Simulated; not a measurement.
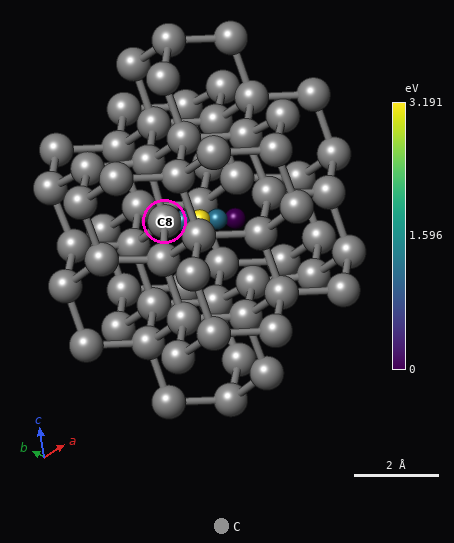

NEB run on a defect cell of composition C with a C vacancy (15 atoms in the cell). Images are numbered from 0 (start) to 4 (end). The start is drawn whole; smaller spheres mark the moving atoms (C) in the later images, joined by lines and coloured by the energy of the image relative to the start. The picture is a ball-and-stick view of the atoms within 4.5 Å of the middle of the path, seen slightly off an axis. The moving atom is ringed, with any periodic copies. Bonds to atoms that aren't drawn are left out.

Level of theory: DFT PBE, scalar-relativistic, plane waves, PAW.

Input
```yaml
crystal:
  lattice:
    - [-3.571475064, -3.571475064, 0.0]
    - [0.0, -3.571475064, 3.571475064]
    - [-3.571475064, 0.0, 3.571475064]
  atoms:
    - { symbol: C, position: [0.2507477094, 0.2492522906, 0.2492522906] }
    - { symbol: C, position: [0.7492522906, 0.7507477094, 0.2492522906] }
    - { symbol: C, position: [0.2507477094, 0.7507477094, 0.2492522906] }
    - { symbol: C, position: [0.7492522906, 0.2492522906, 0.7507477094] }
    - { symbol: C, position: [0.2507477094, 0.2492522906, 0.7507477094] }
    - { symbol: C, position: [0.7492522906, 0.7507477094, 0.7507477094] }
    - { symbol: C, position: [0.25, 0.75, 0.75] }
    - { symbol: C, position: [0.3486124532, 0.3837958489, 0.3837958489] }
    - { symbol: C, position: [0.8837958489, 0.3837958489, 0.3837958489] }
    - { symbol: C, position: [0.3747414643, 0.8747414643, 0.3757756071] }
    - { symbol: C, position: [0.8837958489, 0.8486124532, 0.3837958489] }
    - { symbol: C, position: [0.3747414643, 0.3757756071, 0.8747414643] }
    - { symbol: C, position: [0.8837958489, 0.3837958489, 0.8486124532] }
    - { symbol: C, position: [0.3747414643, 0.8747414643, 0.8747414643] }
    - { symbol: C, position: [0.8757756071, 0.8747414643, 0.8747414643] }
basis:
  ecutwfc: 420
kpoints:
  mp_grid: { grid: [4, 4, 4] }
hamiltonian:
  xc: pbe
scf:
  occupations: { method: gaussian, width: 0.05 }
output:
  forces: true
neb:
  images: 3
  f_tol: 0.05
  max_iterations: 60
  order_check: false
  final_atoms:
    - { symbol: C, position: [0.2412041507, 0.2412041507, 0.2412041507] }
    - { symbol: C, position: [0.7502585357, 0.7502585357, 0.249224393] }
    - { symbol: C, position: [0.2412041507, 0.7763875478, 0.2412041507] }
    - { symbol: C, position: [0.7502585357, 0.249224393, 0.7502585357] }
    - { symbol: C, position: [0.2412041507, 0.2412041507, 0.7763875478] }
    - { symbol: C, position: [0.7502585357, 0.7502585357, 0.7502585357] }
    - { symbol: C, position: [0.249224393, 0.7502585357, 0.7502585357] }
    - { symbol: C, position: [0.7763875478, 0.2412041507, 0.2412041507] }
    - { symbol: C, position: [0.8742522898, 0.3757477102, 0.3757477102] }
    - { symbol: C, position: [0.3757477102, 0.8742522898, 0.3757477102] }
    - { symbol: C, position: [0.8742522898, 0.8742522898, 0.3757477102] }
    - { symbol: C, position: [0.3757477102, 0.3757477102, 0.8742522898] }
    - { symbol: C, position: [0.8742522898, 0.3757477102, 0.8742522898] }
    - { symbol: C, position: [0.3757477102, 0.8742522898, 0.8742522898] }
    - { symbol: C, position: [0.875, 0.875, 0.875] }
```

Run as
```bash
dft run input.yaml --threads 4 --pin off --max-ram 9216MiB --backend cpu --events-out ev --progress --plain --runs-dir out
```

Question: What moves, how far, and at what cost in energy?

Answer: It is a vacancy jump: a nearby atom moves into the empty site and leaves its own site empty. A C atom travels furthest, 1.76 Å from end to end, along [3 −1 −1], on a straight line. At the highest image its nearest neighbour (C) is 2.02 Å away, against 1.52 Å at the start, and the surrounding atoms stand up to 0.03 Å off the mean of their end positions. Breaking: 3 C–C (1.52 → 2.70 Å). Forming: 3 C–C (2.70 → 1.52 Å). The barrier is about 3.19 eV in both directions, with image 2 at the top; the ends have the same energy. The band is converged.

Limits of the set-up: the periodic images lie only 5.1 Å apart, so the values are limited by the cell's size.

Cost: 38 s on 4 threads of Intel(R) Xeon(R) Platinum 8488C (Sapphire Rapids), on a shared host, peak memory 0.81 GiB.
